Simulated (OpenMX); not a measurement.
# Energy of CaS along an even scaling of the cell

System: CaS (Fm-3m, 2 atoms in the cell).
Method: Kohn-Sham DFT of a periodic cell, PBE, OpenMX 2013 PBE set, no spin polarisation (OpenMX 3.8.5).

The 7 runs differ only in the geometry, by an even scaling of the cell at fixed fractional positions. The structure derives from an entry of the Crystallography Open Database.

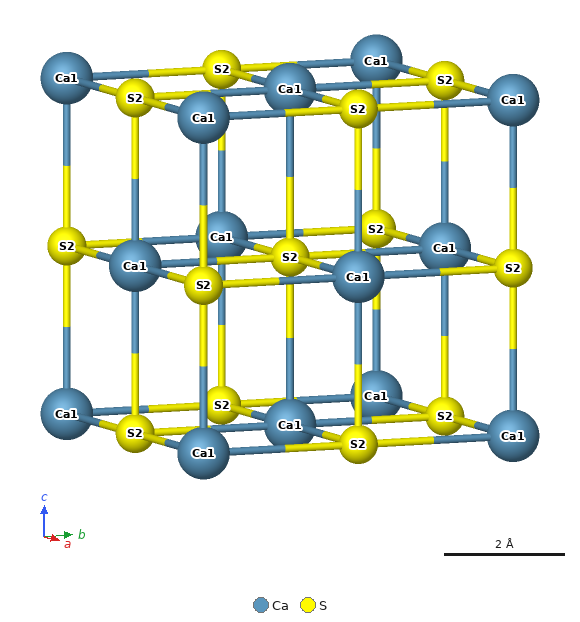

Figure 1. The structure of run 4 (ball-and-stick view of the cell 4 times as large as that of the calculation, set on its symmetry axes, seen slightly off an axis; atoms are numbered from 1 in the order of the input). An atom can appear more than once, as a periodic image.

**Input of run 4**
```
System.CurrrentDirectory             ./
System.Name                          CaS
DATA.PATH                            ./DFT_DATA13
level.of.stdout                      1
level.of.fileout                     0
Species.Number                       2
<Definition.of.Atomic.Species
  Ca  Ca9.0-s3p2d1           Ca_PBE13
  S   S7.0-s2p2d1f1          S_PBE13
Definition.of.Atomic.Species>

Atoms.Number                         2
Atoms.SpeciesAndCoordinates.Unit     FRAC
<Atoms.SpeciesAndCoordinates
    1  Ca    0.0000000000    0.0000000000    0.0000000000   5.000  5.000
    2  S     0.5000000000    0.5000000000    0.5000000000   3.000  3.000
Atoms.SpeciesAndCoordinates>

Atoms.UnitVectors.Unit               Ang
<Atoms.UnitVectors
     0.0000000000    2.8430000000    2.8430000000
     2.8430000000    0.0000000000    2.8430000000
     2.8430000000    2.8430000000    0.0000000000
Atoms.UnitVectors>

scf.XcType                           GGA-PBE
scf.SpinPolarization                 off
scf.ElectronicTemperature            580.226
scf.energycutoff                     300.0
scf.maxIter                          100
scf.EigenvalueSolver                 band
scf.Kgrid                            9 9 9
scf.Mixing.Type                      rmm-diisk
scf.Init.Mixing.Weight               0.05
scf.Min.Mixing.Weight                0.001
scf.Max.Mixing.Weight                0.3
scf.Mixing.History                   25
scf.Mixing.StartPulay                8
scf.criterion                        1.0e-8
scf.stress.tensor                    on
MD.Type                              nomd
```

Command:
```bash
openmx CaS.dat -nt 1 > CaS.std
```

Run 5 has the same physical settings and fractional positions; its lattice vectors (Å) are:
```
   0.000000    2.861828    2.861828
   2.861828    0.000000    2.861828
   2.861828    2.861828    0.000000
```

**Results, with one run withheld**

| run | volume per atom (Å³) | free energy per atom, from the lowest run given (meV) | gap on the mesh (eV) |
| --- | --- | --- | --- |
| 1 | 21.600 | 26.03 | 2.15 |
| 2 | 22.060 | 13.17 | 2.20 |
| 3 | 22.519 | 4.69 | 2.25 |
| 4 | 22.979 | 0.00 | 2.30 |
| 5 | 23.439 | ? | ? |
| 6 | 23.898 | 0.72 | 2.38 |
| 7 | 24.358 | 5.48 | 2.41 |

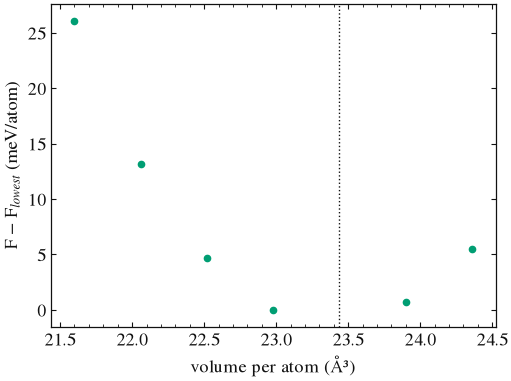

Figure 2. Free energy per atom of the runs given; the dotted line marks run 5.

Fit the runs given and predict run 5.

A cubic polynomial in V^(−2/3) (the Birch–Murnaghan form), fitted to the 6 runs given, misses them by at most 0.02 meV per atom. With x = V^(−2/3) − 0.12412 Å⁻², it reads F = 0.79028 + 2234.6 x + 6.2074e+05 x² + 8.8212e+05 x³ (meV per atom). At run 5 it gives −1.20 meV per atom, and the run itself gives −1.18. The fit has its minimum at 23.377 Å³ per atom, where V d²F/dV² gives 56.1 GPa: the bulk modulus at this level, since symmetry fixes the shape and the positions. The gap on the mesh goes, without turning, from 2.15 eV in run 1 to 2.41 eV in run 7; run 5 has 2.34 eV. These are gaps of this functional on this mesh, which can miss the band edges; they aren't the measured gap.

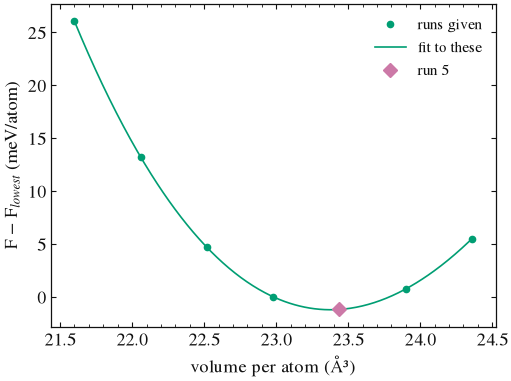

Figure 3. The fit and the withheld run.

**Some lines of the output (run 5)**
```
[...]
  Cell_Volume =    316.342289762092 (Bohr^3)
        Total energy (Hartree) at MD = 1
   kloop=0
   kloop=1
   kloop=364
```

Notes: With a small basis of atomic orbitals these values can differ much from converged plane-wave results.

Run times: 7 timed runs behind this (PBE single point; inputs of 2 atoms) needed 71 to 93 s of wall time each (median 77 s), on one thread of Arm Neoverse V1 or Arm Neoverse V2. The hosts were shared, so the times are rough.
